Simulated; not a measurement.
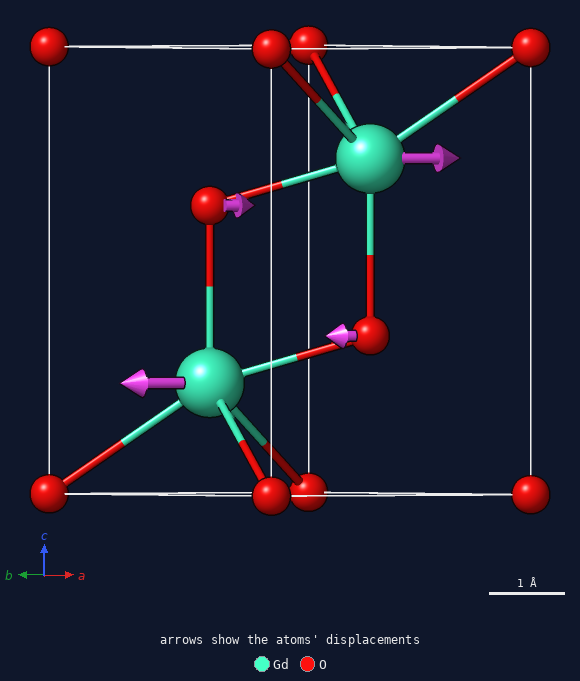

The lowest optical mode of a crystal of Gd2O3, space group P-3m1 (No. 164), at the zone centre. Displacements are drawn as pink arrows; their common scale and sign are arbitrary. The picture is a ball-and-stick view of the cell of the calculation, seen from a free direction.

All numbers below come from DFT PBE, scalar-relativistic, plane waves, PAW. Settings: plane-wave cutoff 420 eV; k-point mesh 6 × 6 × 4; occupations gaussian; smearing width 0.02 eV; collinear spin.

Frequencies are those without the non-analytic (LO–TO) term.

**Is this crystal at a minimum with respect to the drawn distortion?**

Yes: this softest mode has a real frequency, and so have all others here. That speaks for this wave vector alone: the rest of the zone isn't judged here. This is the E_g mode (doubly degenerate; one member of the set is drawn) at 98 cm⁻¹, the lowest optical level, Raman-active by symmetry. The O (1a) atoms stay at rest; atoms of one kind move against one another, with no net shift of any sublattice; the kinetic energy is shared as Gd 98 %, O 2 %.

Run time: the PBE phonon run behind this took 6.1 min of wall time on one thread of AMD EPYC 9R45 (Zen 5), with a peak memory of 1.7 GiB. The command was `dft run input.yaml --threads 1 --pin off --max-ram 2560MiB --backend cpu --events-out ev --progress --plain --runs-dir out`. The host was shared, and the program was a development build.
